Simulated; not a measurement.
**What a change does: single-point calculation on FeCo3**

System: FeCo3 (P4/mmm, 4 atoms in the cell).
Method of run A: DFT r2SCAN, scalar-relativistic, plane waves, PAW, spin-polarised.

The structure derives from a Materials Project entry. Text and figures count atoms from 1; the logs count them from 0 in places.

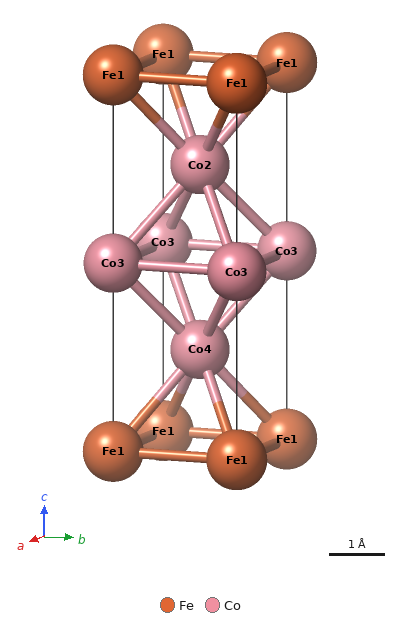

Figure 1. The input geometry (ball-and-stick view of the cell of the calculation, seen slightly off an axis; atoms are numbered from 1 in the order of the input). An atom can appear more than once, as a periodic image.

### The input, run A
```yaml
crystal:
  lattice:
    - [2.46601, 0.0, 0.0]
    - [0.0, 2.46601, 0.0]
    - [0.0, 0.0, 7.063459]
  atoms:
    - { symbol: Fe, position: [0.0, 0.0, 0.0], spin: 4.0 }
    - { symbol: Co, position: [0.5, 0.5, 0.745404], spin: 3.0 }
    - { symbol: Co, position: [0.0, 0.0, 0.5], spin: 3.0 }
    - { symbol: Co, position: [0.5, 0.5, 0.254596], spin: 3.0 }
basis:
  ecutwfc: 500
kpoints:
  mp_grid: { grid: [16, 16, 6] }
hamiltonian:
  xc: r2scan
scf:
  occupations: { method: gaussian, width: 0.1 }
  lower_state_search: "off"
output:
  forces: true
  stress: true
  eigenvalues: true
  populations: true
magnetization:
  spin_polarized: true
```

Command:
```bash
dft run input.yaml --threads 1 --pin off --max-ram 2560MiB --backend cpu --events-out ev --progress --plain --runs-dir out
```

Hardware: 1 thread of Intel Xeon @ 2.50GHz (Skylake/Cascade Lake), 189 GiB of memory available, shared host.

### Output, shortened to warnings, some set-up lines, iterations and results (run A)
```
Basis set: ecut = 500 eV, 1125 PW (Γ), exchange–correlation on 72×72×216 points (64 copies of the dense FFT grid, shifted against one another)
Symmetry: 16 space group operations
k-points: 180 of 1536
Initial density: superposition of atomic densities (chi_scale 0.1, normalization cell)
[...]
SCF iter   1: F=-19879.414555 eV  HF=-19878.904358 eV  |F-HF|=5.10e-1  |Δ(HF+E_count)|=         —  Δρ=9.85e-2 (↑9.85e-2 ↓6.49e-2)  dr2=1.15e0  dr2_τ=8.08e-2  dr2_m=2.39e0  …
SCF iter   2: F=-19880.262534 eV  HF=-19879.915682 eV  |F-HF|=3.47e-1  |Δ(HF+E_count)|=    1.01e0  Δρ=2.07e-2 (↑1.32e-2 ↓2.07e-2)  dr2=1.93e-1  dr2_τ=7.07e-3  dr2_m=4.67e-2  …
SCF iter   3: F=-19880.347720 eV  HF=-19880.141528 eV  |F-HF|=2.06e-1  |Δ(HF+E_count)|=   2.26e-1  Δρ=1.63e-2 (↑8.79e-3 ↓1.63e-2)  dr2=1.14e-1  dr2_τ=1.42e-3  dr2_m=2.83e-2  …
SCF iter   4: F=-19880.427141 eV  HF=-19880.253003 eV  |F-HF|=1.74e-1  |Δ(HF+E_count)|=   1.11e-1  Δρ=8.16e-3 (↑7.57e-3 ↓8.16e-3)  dr2=3.22e-2  dr2_τ=4.43e-4  dr2_m=6.68e-3  …
SCF iter   5: F=-19880.456597 eV  HF=-19880.355887 eV  |F-HF|=1.01e-1  |Δ(HF+E_count)|=   1.03e-1  Δρ=6.36e-3 (↑5.36e-3 ↓6.36e-3)  dr2=1.69e-2  dr2_τ=2.49e-4  dr2_m=2.92e-3  …
[... 9 lines ...]
SCF iter  15: F=-19880.516798 eV  HF=-19880.516796 eV  |F-HF|=1.93e-6  |Δ(HF+E_count)|=   2.94e-6  Δρ=3.14e-5 (↑2.30e-5 ↓3.14e-5)  dr2=6.18e-7  dr2_τ=1.93e-8  dr2_m=3.97e-8  …
SCF iter  16: F=-19880.516798 eV  HF=-19880.516797 eV  |F-HF|=9.14e-7  |Δ(HF+E_count)|=   1.59e-6  Δρ=2.35e-5 (↑1.90e-5 ↓2.35e-5)  dr2=2.29e-7  dr2_τ=5.73e-9  dr2_m=2.50e-8  …
SCF iter  17: F=-19880.516799 eV  HF=-19880.516799 eV  |F-HF|=6.55e-8  |Δ(HF+E_count)|=   1.13e-6  Δρ=2.16e-5 (↑1.09e-5 ↓2.16e-5)  dr2=2.62e-7  dr2_τ=2.56e-9  dr2_m=1.99e-8  …
SCF iter  18: F=-19880.516799 eV  HF=-19880.516799 eV  |F-HF|=1.46e-8  |Δ(HF+E_count)|=   3.23e-7  Δρ=1.01e-5 (↑4.67e-6 ↓1.01e-5)  dr2=7.14e-8  dr2_τ=4.51e-10  dr2_m=4.31e-9  …
SCF 1 converged in 18 iterations: F = -19880.516799 eV  dr2 = 7.14e-8
this state was not tested for a lower state beside it, because the mixer in use, unlike msr1, does not test its closes by its own steps (another_mixer; see scf.mixing.algorithm and scf.lower_state_search)
SCF converged after 18 iterations
Magnetization: 8.1148 μB (37.5574 up, 29.4426 down)
Absolute magnetization: 9.1067 μB (∫|ρ↑−ρ↓|, with the PAW one-centre terms)
Spin contamination: 0.2547 ħ² per cell (⟨S²⟩ above its minimum at these occupations)
Per-site moments (μB) at R_I (Å): [(2.8150757584258828, 1.0172291249999998), (1.902768519083387, 1.014220151917746), (1.9317777915069905, 1.014220151917746), (1.9027685190833854, 1.014220151917746)]
Free energy (F): -19880.516799 eV
Harris-Foulkes:  -19880.516799 eV  (|F-HF|=1.46e-8)
Internal energy: -19880.502870 eV  (E = F + TS)
E sigma→0 (E₀):  -19880.509835 eV
Entropy (-TS):   -0.013928 eV (-3.482 meV/atom)
Fermi energy:    19.414726 eV
--- Per-component energies (eV) ---
  E_band       = -1007.793825
  E_kinetic    = 1714.327790
  E_local      = -10495.853456  (includes V_loc(G=0)·N_el)
  E_nonlocal   = 1592.453229
  E_hartree    = 4414.904322
  E_xc         = -587.200553
  E_vxc        = -859.509994  (∫ρ·V_xc dr)
  E_paw        = -5951.655922  (= ΣΔE_a)
  E_vpaw       = -1845.400603  (= ΣTr[D̂ρ^β])
  E_aug_tail   = 0.000370  (compensation charges beyond the density's cutoff)
  E_vtau       = 56.375969  (kinetic-family band-sum trace: ∫τ·v_τ [+ j·A + Jᵃ·Aᵃ] dr)
  E_ewald      = -10566.303556
  E_core_change = -1.175094  (= ΣΔE_core)
  E_smearing   = -0.013928  (= −TS)
  E_closure    = -0.000000  (closes the sum)
  Σ components = -19880.516799   (vs F -19880.516799, Δ=0.00e0)
--- Forces (eV/Å), atoms counted from 1 ---
  atom   1  Fe    -0.00000000     0.00000000     0.00000000
  atom   2  Co     0.00000000     0.00000000    -0.43645243
  atom   3  Co    -0.00000000     0.00000000     0.00000000
  atom   4  Co     0.00000000     0.00000000     0.43645243
  max |Σ_I F_I| component: 3.35e-30 eV/Å
--- Stress (GPa, compression-positive) ---
        6.193913       0.000000       0.000000
        0.000000       6.193913       0.000000
        0.000000       0.000000       7.503105
  P = ⅓ Tr σ = 6.6303 GPa (66.303 kbar)
--- Löwdin populations: 4 sites ---
  site symbol       q [e]    m [muB]
     0     Fe     15.7527     2.8548
     1     Co     16.7550     1.8810
     2     Co     16.7594     1.9005
     3     Co     16.7550     1.8810
  spilling = 0.014596 (of n_electrons = 67.000000)
```

For run B the input was changed thus:
```diff
-    - { symbol: Fe, position: [0.0, 0.0, 0.0], spin: 4.0 }
-    - { symbol: Co, position: [0.5, 0.5, 0.745404], spin: 3.0 }
-    - { symbol: Co, position: [0.0, 0.0, 0.5], spin: 3.0 }
-    - { symbol: Co, position: [0.5, 0.5, 0.254596], spin: 3.0 }
+    - { symbol: Fe, position: [0.0, 0.0, 0.0], spin: 5.0 }
+    - { symbol: Co, position: [0.5, 0.5, 0.745404], spin: 4.5 }
+    - { symbol: Co, position: [0.0, 0.0, 0.5], spin: 4.5 }
+    - { symbol: Co, position: [0.5, 0.5, 0.254596], spin: 4.5 }
```

What does this change do to the results?

The energy is the same within 0.01 meV per atom. The SCF takes 22 iterations against 18.

### Output, shortened to warnings, some set-up lines, iterations and results (run B)
```
Basis set: ecut = 500 eV, 1125 PW (Γ), exchange–correlation on 72×72×216 points (64 copies of the dense FFT grid, shifted against one another)
Symmetry: 16 space group operations
k-points: 180 of 1536
Initial density: superposition of atomic densities (chi_scale 0.1, normalization cell)
[...]
SCF iter   1: F=-19878.337532 eV  HF=-19872.884610 eV  |F-HF|=5.45e0  |Δ(HF+E_count)|=         —  Δρ=2.43e-1 (↑2.43e-1 ↓1.82e-1)  dr2=1.46e0  dr2_τ=1.45e0  dr2_m=1.76e1  …
SCF iter   2: F=-19879.555449 eV  HF=-19875.871035 eV  |F-HF|=3.68e0  |Δ(HF+E_count)|=    2.99e0  Δρ=1.73e-1 (↑1.73e-1 ↓1.64e-1)  dr2=3.28e-1  dr2_τ=4.10e-1  dr2_m=1.11e1  …
SCF iter   3: F=-19879.991927 eV  HF=-19877.860897 eV  |F-HF|=2.13e0  |Δ(HF+E_count)|=    1.99e0  Δρ=1.30e-1 (↑1.30e-1 ↓1.24e-1)  dr2=7.79e-2  dr2_τ=2.46e-1  dr2_m=6.31e0  …
SCF iter   4: F=-19880.202553 eV  HF=-19878.987939 eV  |F-HF|=1.21e0  |Δ(HF+E_count)|=    1.13e0  Δρ=9.97e-2 (↑9.71e-2 ↓9.97e-2)  dr2=4.06e-2  dr2_τ=1.43e-1  dr2_m=3.79e0  …
SCF iter   5: F=-19880.324514 eV  HF=-19879.628029 eV  |F-HF|=6.96e-1  |Δ(HF+E_count)|=   6.40e-1  Δρ=7.87e-2 (↑7.36e-2 ↓7.87e-2)  dr2=2.92e-2  dr2_τ=8.77e-2  dr2_m=2.27e0  …
[... 13 lines ...]
SCF iter  19: F=-19880.516798 eV  HF=-19880.516798 eV  |F-HF|=3.60e-7  |Δ(HF+E_count)|=   5.58e-6  Δρ=4.22e-5 (↑2.52e-5 ↓4.22e-5)  dr2=3.05e-7  dr2_τ=6.23e-9  dr2_m=3.08e-7  …
SCF iter  20: F=-19880.516798 eV  HF=-19880.516799 eV  |F-HF|=3.43e-7  |Δ(HF+E_count)|=   6.83e-7  Δρ=1.86e-5 (↑1.86e-5 ↓1.64e-5)  dr2=1.67e-7  dr2_τ=2.36e-9  dr2_m=5.82e-8  …
SCF iter  21: F=-19880.516799 eV  HF=-19880.516799 eV  |F-HF|=1.14e-7  |Δ(HF+E_count)|=   1.60e-7  Δρ=1.60e-5 (↑1.60e-5 ↓1.41e-5)  dr2=1.09e-7  dr2_τ=7.13e-10  dr2_m=5.89e-8  …
SCF iter  22: F=-19880.516799 eV  HF=-19880.516799 eV  |F-HF|=6.94e-8  |Δ(HF+E_count)|=   2.05e-7  Δρ=2.68e-6 (↑2.27e-6 ↓2.68e-6)  dr2=3.51e-9  dr2_τ=1.60e-10  dr2_m=4.50e-10 …
SCF 1 converged in 22 iterations: F = -19880.516799 eV  dr2 = 3.51e-9
this state was not tested for a lower state beside it, because the mixer in use, unlike msr1, does not test its closes by its own steps (another_mixer; see scf.mixing.algorithm and scf.lower_state_search)
SCF converged after 22 iterations
Magnetization: 8.1149 μB (37.5574 up, 29.4426 down)
Absolute magnetization: 9.1068 μB (∫|ρ↑−ρ↓|, with the PAW one-centre terms)
Spin contamination: 0.2547 ħ² per cell (⟨S²⟩ above its minimum at these occupations)
Per-site moments (μB) at R_I (Å): [(2.8150742629591403, 1.0172291249999998), (1.9027929628935432, 1.014220151917746), (1.931777758495316, 1.014220151917746), (1.9027929628935432, 1.014220151917746)]
Free energy (F): -19880.516799 eV
Harris-Foulkes:  -19880.516799 eV  (|F-HF|=6.94e-8)
Internal energy: -19880.502871 eV  (E = F + TS)
E sigma→0 (E₀):  -19880.509835 eV
Entropy (-TS):   -0.013928 eV (-3.482 meV/atom)
Fermi energy:    19.414776 eV
--- Per-component energies (eV) ---
  E_band       = -1007.794048
  E_kinetic    = 1714.327619
  E_local      = -10495.852918  (includes V_loc(G=0)·N_el)
  E_nonlocal   = 1592.450688
  E_hartree    = 4414.904238
  E_xc         = -587.200713
  E_vxc        = -859.510228  (∫ρ·V_xc dr)
  E_paw        = -5951.653504  (= ΣΔE_a)
  E_vpaw       = -1845.396125  (= ΣTr[D̂ρ^β])
  E_aug_tail   = 0.000370  (compensation charges beyond the density's cutoff)
  E_vtau       = 56.375987  (kinetic-family band-sum trace: ∫τ·v_τ [+ j·A + Jᵃ·Aᵃ] dr)
  E_ewald      = -10566.303556
  E_core_change = -1.175094  (= ΣΔE_core)
  E_smearing   = -0.013928  (= −TS)
  E_closure    = -0.000000  (closes the sum)
  Σ components = -19880.516799   (vs F -19880.516799, Δ=0.00e0)
--- Forces (eV/Å), atoms counted from 1 ---
  atom   1  Fe    -0.00000000    -0.00000000     0.00000000
  atom   2  Co     0.00000000     0.00000000    -0.43648674
  atom   3  Co    -0.00000000     0.00000000     0.00000000
  atom   4  Co     0.00000000     0.00000000     0.43648674
  max |Σ_I F_I| component: 5.55e-17 eV/Å
--- Stress (GPa, compression-positive) ---
        6.193814       0.000000       0.000000
        0.000000       6.193814       0.000000
        0.000000       0.000000       7.503381
  P = ⅓ Tr σ = 6.6303 GPa (66.303 kbar)
--- Löwdin populations: 4 sites ---
  site symbol       q [e]    m [muB]
     0     Fe     15.7527     2.8548
     1     Co     16.7550     1.8811
     2     Co     16.7594     1.9005
     3     Co     16.7550     1.8811
  spilling = 0.014596 (of n_electrons = 67.000000)
```

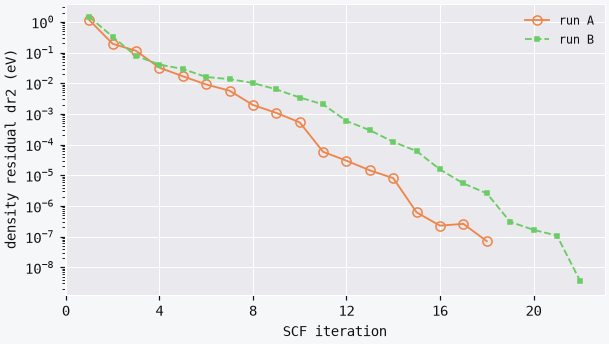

Figure 2. Convergence of the two runs: density residual dr2 against the SCF iteration. Run A takes 18 iterations in all, and run B takes 22.

### The two runs side by side

| quantity | run A | run B |
| --- | --- | --- |
| outcome | converged | converged |
| free energy per atom (eV) | −4970.1292 | −4970.1292 |
| energy per atom, smearing taken to zero (eV) | −4970.1275 | −4970.1275 |
| gap on the mesh (eV) | 0.00 | 0.00 |
| net moment of the cell (μB) | 8.11 | 8.11 |
| absolute moment of the cell (μB) | 9.11 | 9.11 |
| pressure (GPa) | 6.63 | 6.63 |
| largest force (eV/Å) | 0.436 | 0.436 |
| SCF iterations | 18 | 22 |
| irreducible k-points | 180 | 180 |
| plane waves at Γ | 1125 | 1125 |
| wall time (shared host) | 4.7 min | 6 min |

For both runs: The electronic state found may not be the lowest one. Warnings: no lower state was ruled out. The cell is under a pressure of 6.6 GPa at this level, so it is not at its volume of zero pressure.
